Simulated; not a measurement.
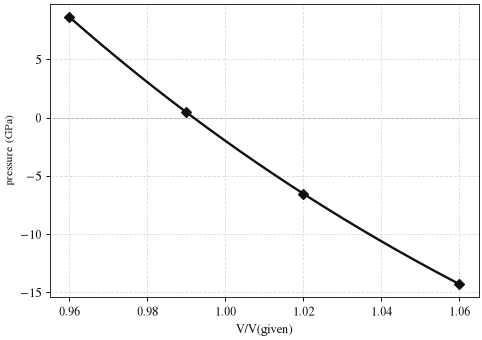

Plotted: pressure against V/V(given) for ZrO₂, space group P4_2/nmc (No. 137).

Cell as given: a = 3.596 Å, b = 3.596 Å, c = 5.177 Å, α = 90.00°, β = 90.00°, γ = 90.00°; 6 atoms.

Computed with an electronic-structure code: periodic Kohn-Sham DFT of a crystal at fixed atoms, scaled to the stated factor times the given cell; pressure positive in compression. Level: PBEsol.

method frozen-core PAW; relativity scalar; k mesh 6×6×4; occupations Fermi–Dirac; smearing width 0.01 eV; wave cutoff 420 eV; PAW set soft_2.

V(given) is 11.16 Å³/atom.

What does the pressure do across the range?

Answer. It falls from 8.6 GPa at V/V(given) 0.96 to −14.3 GPa at 1.06, and changes sign near 0.99.

Note: PAW files made with PBE; the atomic fractions, and in a volume scan the shape, are frozen while scaling, which makes layered, chain and framework solids too stiff.

Time and hardware: 4 timed runs behind this (inputs of 6 atoms) needed 2.9 to 4 s of wall time each, on 2 threads of Arm Neoverse V1. The hosts were shared, and the program was a development build.
